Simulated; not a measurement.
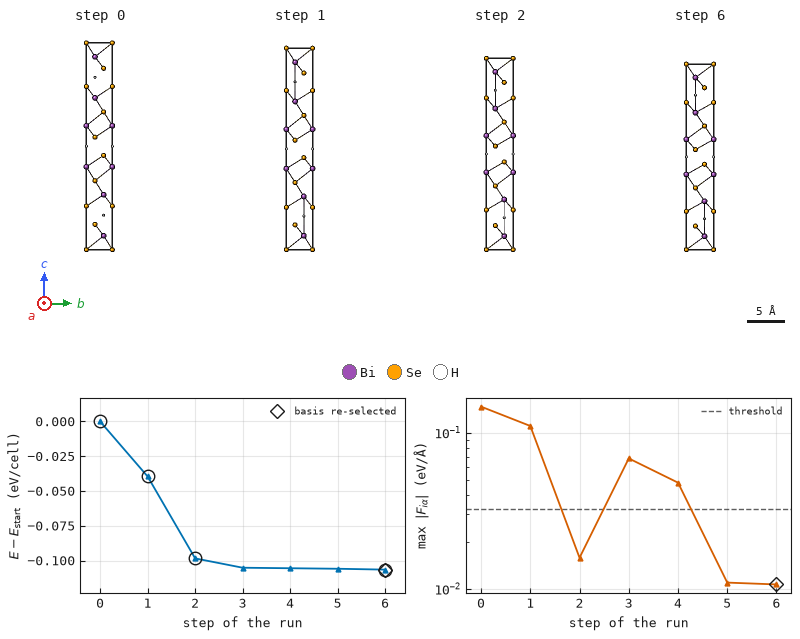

Frames of a relaxation of a crystal of Bi2HSe3 (set up in R-3m) (coarse preliminary run), marked on the history of the run. A ball-and-stick model of the conventional cell (3 times the calculation's cell), seen along the a axis. Lengths and directions refer to the drawn axes.

Case: 1 H put on empty site 1 of 1 host cells, relaxed.

All numbers below come from DFT PBE+D3(BJ), scalar-relativistic, plane waves, PAW.

The input:
```yaml
crystal:
  lattice:
    - [2.0703280692, 1.1953044681, 9.5112789371]
    - [-2.0703280692, 1.1953044681, 9.5112789371]
    - [0.0, -2.3906089362, 9.5112789371]
  atoms:
    - { symbol: Bi, position: [0.4007810608, 0.4007810608, 0.4007810608] }
    - { symbol: Bi, position: [0.5992189392, 0.5992189392, 0.5992189392] }
    - { symbol: Se, position: [0.0, 0.0, 0.0] }
    - { symbol: Se, position: [0.2106961066, 0.2106961066, 0.2106961066] }
    - { symbol: Se, position: [0.7893038934, 0.7893038934, 0.7893038934] }
    - { symbol: H, position: [0.5, 0.5, 0.5] }
basis:
  ecutwfc: 420
kpoints:
  mp_grid: { grid: [6, 6, 6] }
hamiltonian:
  xc: pbe
  dispersion: d3bj
scf:
  occupations: { method: gaussian, width: 0.1 }
output:
  forces: true
  stress: true
  eigenvalues: true
relax:
  adjacent_minimum: "off"
  f_tol: 0.0325
  max_steps: 70
  cell: { stress_tol: 0.24 }
```

Run as
```bash
dft run input.yaml --threads 2 --pin off --max-ram 5120MiB --backend cpu --events-out ev --progress --plain --runs-dir out
```

What happens along the run?

After 5 accepted moves (6 points after the start) the energy has fallen by 0.107 eV per cell of the calculation. The largest force component goes from 0.15 to 0.011 eV/Å. The pressure goes from −0.10 to −0.05 GPa. At 1 point the geometry stayed and the basis and grid were re-selected for the new cell (energy shift of 0.6 meV per cell of the calculation at most each time). The largest moves relative to the cell, 0.12 Å, are those of Bi1 and Bi2. Bi2 goes along −c. Largest moves by element: Bi 0.12 Å, Se 0.11 Å. H stays in place. Cell: a = b 4.141 → 4.354 Å (+5.1 %), c 28.534 → 25.597 Å (−10.3 %). Volume −0.8 %. Some distances before and after: Bi1–H6 2.831 → 2.421 Å, Bi1–Se3 3.069 → 3.118 Å, Bi1–Se5 2.863 → 2.880 Å. Bond angles that change, for instance: Se4–Bi2–Se4 92.6° → 98.2°, Bi2–Se4–Bi2 92.6° → 98.2°, Se3–Bi2–Se4 91.1° → 86.4°. The space group stays R-3m (No. 166). Cost: 55 s on 2 threads of Arm Neoverse V1 (shared host), peak memory 0.53 GiB. Energy changes below include the shifts from bases selected anew. From step 0 to 1: Bi atoms move most (0.05 Å), volume −0.4 %, energy −39.6 meV per cell of the calculation. From step 1 to 2: Se atoms move most (0.06 Å), volume −0.5 %, energy −58.9 meV per cell of the calculation. From step 2 to 6: Se atoms move most (0.03 Å), energy −8.1 meV per cell of the calculation.
